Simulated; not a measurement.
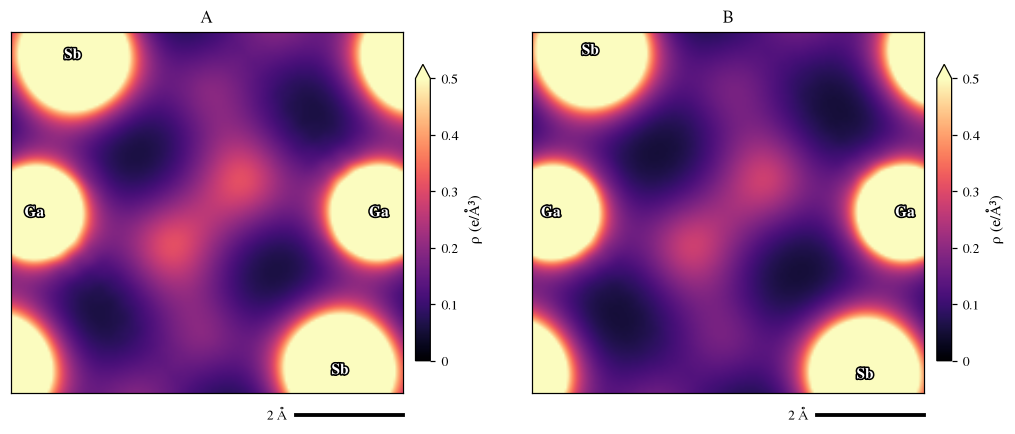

GaSb. The valence charge density (pseudo) of two cells that differ in size, on the (111) plane of each (indices in the axes of the calculation cell), at one length scale and on one colour scale: B has 24.6 Å³ an atom and A 22.6.

These are results of Kohn-Sham DFT of a periodic cell, PBEsol, built-in PAW, not measurements.

The larger cell:

```
Sb Ga
1.0
    -1.56621    2.69272    2.91247
     1.56621   -2.69272    2.91247
     1.56621    2.69272   -2.91247
Sb Ga
1 1
Direct
  0.50000 0.50000 0.00000
  0.00000 0.00000 0.00000
```

The smaller cell: a = 4.150 Å, b = 4.150 Å, c = 4.150 Å, α = 136.91°, β = 101.69°, γ = 93.85°.

What does the compression do to the bonding and the properties?

From the larger cell to the smaller, one Ga–Sb contact goes from 3.12 to 3.03 Å, and the density at its midpoint from 0.19 to 0.21 e/Å³; the pressure goes from −4.0 to 0.3 GPa.

Run times: of two timed runs behind this (PBEsol single point; inputs of 2 atoms), the shorter took 1.8 s of wall time and the longer 1.9 s, on 2 threads of AMD EPYC 9R45 (Zen 5). The hosts were shared, so the times are rough. The program was a development build.
